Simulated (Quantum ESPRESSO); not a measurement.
# Density-of-states run of SnAs (part 2 of 2)

The same run, continued: SnAs (2 atoms in the cell); Kohn-Sham DFT of a periodic cell, PBEsol, PseudoDojo 0.4 SR PBEsol stringent, no spin polarisation (Quantum ESPRESSO 7.5); cutoff 1414.99 eV, 8×8×8 k-mesh, Gaussian smearing of 0.05 eV. The structure derives from an entry of the Crystallography Open Database.

Geometry of the input (Å; fractional positions):
```
0.0000  2.8405  2.8405
2.8405  0.0000  2.8405
2.8405  2.8405  0.0000
Sn 0.0000  0.0000  0.0000
As 0.5000  0.5000  0.5000
```

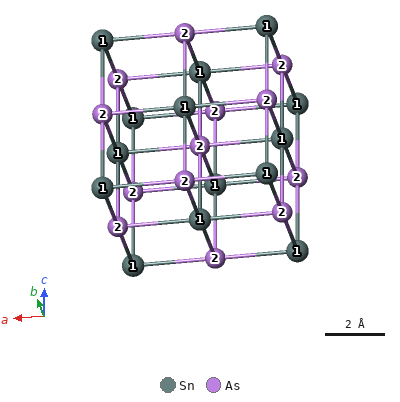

Figure 1. The structure as given in the input (ball-and-stick view of the cell 4 times as large as that of the calculation, set on its symmetry axes, seen at an oblique angle; atoms are numbered from 1 in the order of the input).

### The program's output, continued
```
          k = 0.1768 0.0000 0.0000 (  5565 PWs)   bands (ev):

  -171.5042-116.1381-115.0738-115.0738-115.0738 -71.9638 -71.9638 -71.9638
   -22.2852 -22.2852 -22.2797 -22.2794 -22.2794  -8.2597  -8.2505  -8.2448
    -8.2377  -8.2377   0.1441   9.3125  11.6908  11.6908  14.0421  16.1251
    18.1443  18.7346  18.7346  20.6066  20.6066  22.4486  22.9221

          k = 0.2652 0.0884-0.0884 (  5543 PWs)   bands (ev):

  -171.5042-116.1381-115.0738-115.0738-115.0738 -71.9639 -71.9638 -71.9638
   -22.2851 -22.2850 -22.2797 -22.2791 -22.2790  -8.2673  -8.2524  -8.2448
    -8.2321  -8.2297   0.5817   7.9258  11.4157  11.6520  14.0188  15.6170
    17.7597  18.0555  18.6912  21.4315  21.6965  24.1002  24.9124

          k = 0.3536 0.1768-0.1768 (  5540 PWs)   bands (ev):

  -171.5042-116.1381-115.0738-115.0738-115.0738 -71.9639 -71.9638 -71.9638
   -22.2850 -22.2848 -22.2794 -22.2788 -22.2787  -8.2737  -8.2590  -8.2415
    -8.2261  -8.2207   1.3327   6.1957  11.4411  11.6114  13.1536  15.8497
    16.8245  17.6674  19.3150  22.8407  23.3538  26.3502  26.6984

          k =-0.2652-0.4419 0.4419 (  5533 PWs)   bands (ev):

  -171.5042-116.1381-115.0738-115.0738-115.0738 -71.9639 -71.9638 -71.9638
   -22.2849 -22.2847 -22.2792 -22.2787 -22.2785  -8.2754  -8.2653  -8.2381
    -8.2219  -8.2171   2.0968   4.9248  11.1267  11.7964  13.1724  15.7080
    15.7762  17.6238  21.1580  23.9845  24.4824  25.0908  25.8786

          k =-0.1768-0.3536 0.3536 (  5538 PWs)   bands (ev):

  -171.5042-116.1381-115.0738-115.0738-115.0738 -71.9639 -71.9638 -71.9638
   -22.2849 -22.2847 -22.2791 -22.2787 -22.2787  -8.2711  -8.2677  -8.2376
    -8.2211  -8.2210   1.8888   5.2180  10.7018  12.4022  13.8049  15.0961
    15.4424  17.9696  21.4542  22.3527  23.9915  25.5521  27.2122

          k =-0.0884-0.2652 0.2652 (  5535 PWs)   bands (ev):

  -171.5042-116.1381-115.0738-115.0738-115.0738 -71.9639 -71.9638 -71.9638
   -22.2850 -22.2849 -22.2793 -22.2790 -22.2789  -8.2653  -8.2632  -8.2397
    -8.2296  -8.2249   1.0545   6.6811  10.6667  12.8502  14.8364  15.0942
    15.1259  18.2691  20.1630  20.6771  23.4299  24.9405  26.8134

          k = 0.0000-0.1768 0.1768 (  5561 PWs)   bands (ev):

  -171.5042-116.1381-115.0738-115.0738-115.0738 -71.9639 -71.9638 -71.9638
   -22.2851 -22.2851 -22.2795 -22.2794 -22.2792  -8.2601  -8.2562  -8.2420
    -8.2371  -8.2324   0.3947   8.2544  11.1920  12.6592  14.2341  16.2027
    16.2908  18.1612  19.7595  19.8659  21.4245  23.2430  24.4741

          k = 0.3536 0.0000 0.0000 (  5537 PWs)   bands (ev):

  -171.5042-116.1381-115.0738-115.0738-115.0738 -71.9639 -71.9638 -71.9638
   -22.2852 -22.2849 -22.2799 -22.2787 -22.2787  -8.2786  -8.2499  -8.2451
    -8.2254  -8.2254   0.8905   7.9880  10.8147  10.8147  12.1861  16.9040
    17.4701  19.3598  19.3598  23.1324  23.1733  23.1733  24.5686

          k = 0.4419 0.0884-0.0884 (  5533 PWs)   bands (ev):

  -171.5042-116.1381-115.0738-115.0738-115.0738 -71.9639 -71.9638 -71.9638
   -22.2853 -22.2848 -22.2799 -22.2785 -22.2784  -8.2873  -8.2496  -8.2465
    -8.2199  -8.2175   1.5157   6.9734  10.2712  10.5845  11.3142  16.9596
    18.4606  18.9078  19.6986  24.2645  24.3136  25.2627  25.8581

          k =-0.1768-0.5303 0.5303 (  5534 PWs)   bands (ev):

  -171.5042-116.1381-115.0738-115.0738-115.0738 -71.9639 -71.9639 -71.9638
   -22.2852 -22.2846 -22.2795 -22.2784 -22.2783  -8.2885  -8.2529  -8.2432
    -8.2198  -8.2138   2.2587   5.7263   9.3166  10.7646  11.7494  17.5407
    17.7900  18.8926  20.0825  24.3054  24.8372  26.1101  26.5210

          k =-0.0884-0.4419 0.4419 (  5538 PWs)   bands (ev):

  -171.5042-116.1381-115.0738-115.0738-115.0738 -71.9639 -71.9639 -71.9638
   -22.2852 -22.2846 -22.2791 -22.2787 -22.2784  -8.2820  -8.2598  -8.2338
    -8.2249  -8.2171   2.4298   5.3406   8.8819  11.3461  12.4772  16.6579
    17.2284  19.9303  20.8353  22.5768  22.6940  26.6567  28.8058

          k = 0.0000-0.3536 0.3536 (  5556 PWs)   bands (ev):

  -171.5042-116.1381-115.0738-115.0738-115.0738 -71.9639 -71.9639 -71.9638
   -22.2851 -22.2847 -22.2790 -22.2788 -22.2787  -8.2717  -8.2644  -8.2340
    -8.2252  -8.2241   1.7583   5.9854   9.2884  12.2321  13.5015  15.5920
    16.4096  19.0606  21.2594  21.6748  23.5210  24.9414  26.4243

          k = 0.5303 0.0000 0.0000 (  5542 PWs)   bands (ev):

  -171.5042-116.1381-115.0738-115.0738-115.0738 -71.9639 -71.9639 -71.9639
   -22.2855 -22.2846 -22.2801 -22.2781 -22.2781  -8.3002  -8.2550  -8.2397
    -8.2124  -8.2124   1.9684   7.2732   9.2494  10.1189  10.1189  16.1357
    20.3695  20.3695  20.7043  24.2237  25.9417  26.3171  26.3171

          k =-0.0884-0.6187 0.6187 (  5541 PWs)   bands (ev):

  -171.5042-116.1381-115.0738-115.0738-115.0738 -71.9639 -71.9639 -71.9639
   -22.2856 -22.2845 -22.2800 -22.2780 -22.2780  -8.3033  -8.2531  -8.2416
    -8.2109  -8.2093   2.5053   6.7832   8.0088  10.0940  10.5497  16.5010
    19.8500  20.1532  21.7594  25.5921  25.6727  26.0699  27.4672

          k = 0.0000-0.5303 0.5303 (  5536 PWs)   bands (ev):

  -171.5042-116.1381-115.0738-115.0738-115.0738 -71.9639 -71.9639 -71.9639
   -22.2855 -22.2845 -22.2796 -22.2783 -22.2781  -8.2953  -8.2494  -8.2441
    -8.2168  -8.2118   2.7364   5.9675   7.8014  10.5152  11.4211  17.7850
    18.3902  19.5143  21.1136  23.7918  24.3268  27.2484  28.2596

          k =-0.7071 0.0000 0.0000 (  5514 PWs)   bands (ev):

  -171.5042-116.1381-115.0738-115.0738-115.0738 -71.9639 -71.9639 -71.9639
   -22.2858 -22.2845 -22.2802 -22.2779 -22.2779  -8.3098  -8.2571  -8.2374
    -8.2069  -8.2069   2.6418   7.2647   7.7140   9.8647   9.8647  15.8784
    20.9559  20.9559  22.5077  25.1404  27.3140  27.3140  27.3815

          k = 0.3536 0.1768 0.0000 (  5535 PWs)   bands (ev):

  -171.5042-116.1381-115.0738-115.0738-115.0738 -71.9639 -71.9638 -71.9638
   -22.2851 -22.2848 -22.2796 -22.2788 -22.2787  -8.2751  -8.2534  -8.2446
    -8.2258  -8.2237   1.1201   7.0559  10.2666  11.7579  13.0322  16.3852
    17.3940  17.7615  19.7855  22.3017  23.8275  24.0349  26.3958

          k =-0.2652-0.4419 0.6187 (  5545 PWs)   bands (ev):

  -171.5042-116.1381-115.0738-115.0738-115.0738 -71.9639 -71.9639 -71.9638
   -22.2851 -22.2847 -22.2793 -22.2787 -22.2784  -8.2796  -8.2584  -8.2394
    -8.2234  -8.2180   1.8966   5.8549   9.7657  10.8810  13.4951  15.4811
    17.8216  18.7170  20.1441  23.2429  23.9901  25.8360  26.3250

          k =-0.1768-0.3536 0.5303 (  5530 PWs)   bands (ev):

  -171.5042-116.1381-115.0738-115.0738-115.0738 -71.9639 -71.9639 -71.9638
   -22.2851 -22.2846 -22.2790 -22.2788 -22.2783  -8.2808  -8.2612  -8.2345
    -8.2260  -8.2150   2.4033   5.1495   9.7947  10.3479  13.9565  14.8526
    18.0199  19.3457  20.9859  21.6539  25.2601  25.2712  28.5942

          k =-0.1768-0.5303 0.7071 (  5543 PWs)   bands (ev):

  -171.5042-116.1381-115.0738-115.0738-115.0738 -71.9639 -71.9639 -71.9639
   -22.2854 -22.2846 -22.2798 -22.2784 -22.2781  -8.2936  -8.2485  -8.2472
    -8.2170  -8.2126   2.1397   6.4904   9.1946   9.5509  11.9228  17.1480
    17.7329  20.2929  20.7059  24.4352  25.2936  25.5139  26.6639

          k =-0.0884-0.4419 0.6187 (  5539 PWs)   bands (ev):

  -171.5042-116.1381-115.0738-115.0738-115.0738 -71.9639 -71.9639 -71.9639
   -22.2854 -22.2845 -22.2794 -22.2786 -22.2780  -8.2918  -8.2523  -8.2407
    -8.2229  -8.2097   2.6659   5.8791   8.3948   9.3352  12.9650  16.5207
    18.3228  20.3177  20.9679  22.6016  25.9460  26.6386  27.4741

          k = 0.0000-0.3536 0.5303 (  5540 PWs)   bands (ev):

  -171.5042-116.1381-115.0738-115.0738-115.0738 -71.9639 -71.9639 -71.9639
   -22.2853 -22.2845 -22.2790 -22.2789 -22.2782  -8.2853  -8.2572  -8.2323
    -8.2298  -8.2128   2.5260   5.6912   8.5504   9.8526  13.9047  15.3226
    19.1404  19.3273  21.2767  21.7666  24.5024  26.0613  28.4329

          k =-0.7071 0.1768 0.0000 (  5540 PWs)   bands (ev):

  -171.5042-116.1381-115.0738-115.0738-115.0738 -71.9639 -71.9639 -71.9639
   -22.2856 -22.2845 -22.2798 -22.2782 -22.2779  -8.3020  -8.2502  -8.2440
    -8.2146  -8.2069   2.7372   6.7239   7.5336   9.2920  11.6365  16.9165
    18.4837  21.2862  21.6029  24.1441  26.2460  27.4076  27.4589

          k =-0.7071 0.3536 0.0000 (  5540 PWs)   bands (ev):

  -171.5042-116.1381-115.0738-115.0738-115.0738 -71.9639 -71.9639 -71.9639
   -22.2855 -22.2845 -22.2790 -22.2790 -22.2779  -8.2918  -8.2530  -8.2328
    -8.2328  -8.2069   2.8483   6.1076   8.2858   8.2858  14.2126  15.4581
    19.2422  19.2422  22.2727  22.2727  26.7046  27.5186  28.1471

     the Fermi energy is    13.1574 ev

!    total energy              =   -1053.05614212 Ry
     estimated scf accuracy    <          6.5E-11 Ry
     smearing contrib. (-TS)   =      -0.00021619 Ry
     internal energy E=F+TS    =   -1053.05592592 Ry

     The total energy is F=E-TS. E is the sum of the following terms:
     one-electron contribution =    -789.88649224 Ry
     hartree contribution      =     380.61491332 Ry
     xc contribution           =    -108.43371616 Ry
     ewald contribution        =    -535.35063084 Ry

     convergence has been achieved in   8 iterations

     Forces acting on atoms (cartesian axes, Ry/au):

     atom    1 type  1   force =    -0.00000000   -0.00000000    0.00000000
     atom    2 type  2   force =     0.00000000    0.00000000    0.00000000

     Total force =     0.000000     Total SCF correction =     0.000000

     Computing stress (Cartesian axis) and pressure

          total   stress  (Ry/bohr**3)                   (kbar)     P=       14.54
   0.00009883  -0.00000000  -0.00000000           14.54       -0.00       -0.00
  -0.00000000   0.00009883  -0.00000000           -0.00       14.54       -0.00
  -0.00000000  -0.00000000   0.00009883           -0.00       -0.00       14.54

=------------------------------------------------------------------------------=
   JOB DONE.
=------------------------------------------------------------------------------=
```

### File dos.out
```
This program is part of the open-source Quantum ESPRESSO suite
     for quantum simulation of materials; please cite
         "P. Giannozzi et al., J. Phys.:Condens. Matter 21 395502 (2009);
         "P. Giannozzi et al., J. Phys.:Condens. Matter 29 465901 (2017);
         "P. Giannozzi et al., J. Chem. Phys. 152 154105 (2020);
          URL
     in publications or presentations arising from this work. More details at

     ./tmp/pwscf.save/

     IMPORTANT: XC functional enforced from input :
     Exchange-correlation= PBESOL
                           (   1   4  10   8   0   0   0)
     Any further DFT definition will be discarded
     Please, verify this is what you really want

     G-vector sticks info
     --------------------
     sticks:   dense  smooth     PW     G-vecs:    dense   smooth      PW
     Sum        1651    1651    475                44375    44375    6855

     Using Slab Decomposition

     Check: negative core charge=   -0.000009

     Optimized tetrahedron method used

     [opt_tetra]  Optimized tetrahedron method is used.

=------------------------------------------------------------------------------=
   JOB DONE.
=------------------------------------------------------------------------------=
```

### Summary

```csv
quantity,value
outcome,converged
space group (tolerance 0.01 Å),Fm-3m (225)
electrons treated,45
free energy,−14327.5587 eV
Fermi energy,13.157 eV
gap on the k-point mesh,none (metallic)
pressure,1.45 GPa
largest force (length of the vector),under 0.001 eV/Å
hardware,"1 thread of Arm Neoverse V2, 24 GiB of memory available, shared host"
wall time,2.6 min
peak memory,0.24 GiB
```
